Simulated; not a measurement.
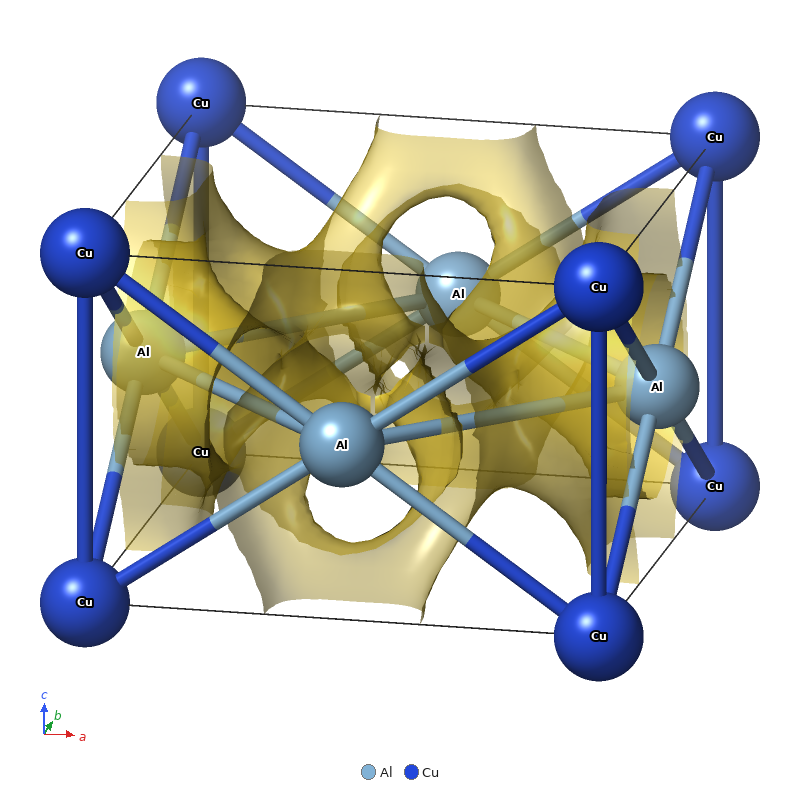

*Al$_{2}$Cu. Isosurface of the ELF at 0.55 (yellow), seen at an oblique angle. Core shells and regions of very low density are left out. Sticks mark near contacts.*

Space group P4/mmm; a structure from a database of computed crystals, not necessarily the ambient phase; changed on purpose from its base cell (atom 3 moved 0.45 A; relaxed back); computed without spin polarisation.

Computed with DFT PBEsol, scalar-relativistic, plane waves, PAW.

Question: Where are the electrons localised?

Answer: At this value the surface marks out one network that runs through the whole crystal, counted in one cell of 3 atoms. Regions shared between cells count once. Along the contacts the grid gives the following. Al–Cu (2.49 Å): the ELF peaks at about 0.65 between the atoms. Al–Al (2.84 Å): the ELF peaks at about 0.65 between the atoms.

The PBEsol cell relaxation behind this (3 atoms in its input) took 3.5 min on one thread of Arm Neoverse V2, with a peak memory of 0.61 GiB. The host was shared, and the program was a development build.
